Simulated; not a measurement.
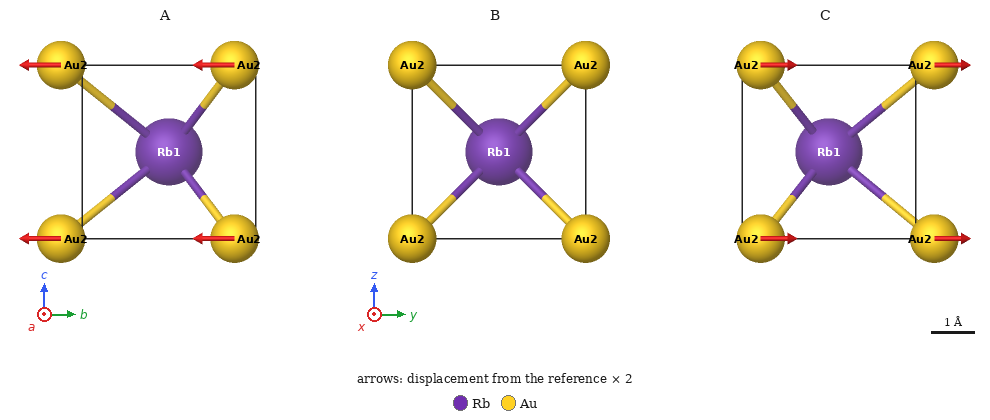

Crystalline RbAu (Pm-3m): the whole Au sublattice is shifted rigidly, along Cartesian [0 1 0], all else fixed. The picture is a ball-and-stick view of the cell of the calculation, seen along the a axis. Red arrows: displacements from the reference.

These are results of DFT LDA, scalar-relativistic, plane waves, PAW, not measurements. Settings: plane-wave cutoff 420 eV; k-point mesh 8 × 8 × 8; occupations gaussian; smearing width 0.03 eV; no spin polarisation. Energies (free energies at the smearing named) are counted from the cell as listed in its source, which wasn't relaxed.

Question: Rank the frames from lowest to highest energy.

Answer: Lowest first: B (the displacement 0.00 Å, 0.0 meV/cell), C (the displacement 0.4375 Å, 73.2 meV/cell), A (the displacement −0.50 Å, 95.8 meV/cell). Over the whole scan: the lowest computed point lies at the displacement 0.00 Å (0.0 meV/cell). The end points stand at 95.8 meV/cell (−0.50 Å) and 95.8 meV/cell (0.50 Å). A fit over the points gives a curvature at zero of about 0.76 eV/Å² per cell. The well is symmetric. At the highest point the shortest interatomic distance is 3.29 Å, against 3.55 Å in the reference. The distortion takes the space group from Pm-3m to P4mm.

Cost: 9 of the runs behind this (LDA single point; inputs of 2 atoms) took 3.2 to 5.7 s of wall time each (median 3.6 s), on one thread of Arm Neoverse V1 or Intel Xeon 6975P-C (Granite Rapids). Launch command: `dft run input.yaml --threads 1 --pin off --max-ram 2560MiB --backend cpu --events-out ev --progress --plain --runs-dir out`. The hosts were shared, so the times are rough. The program was a development build.
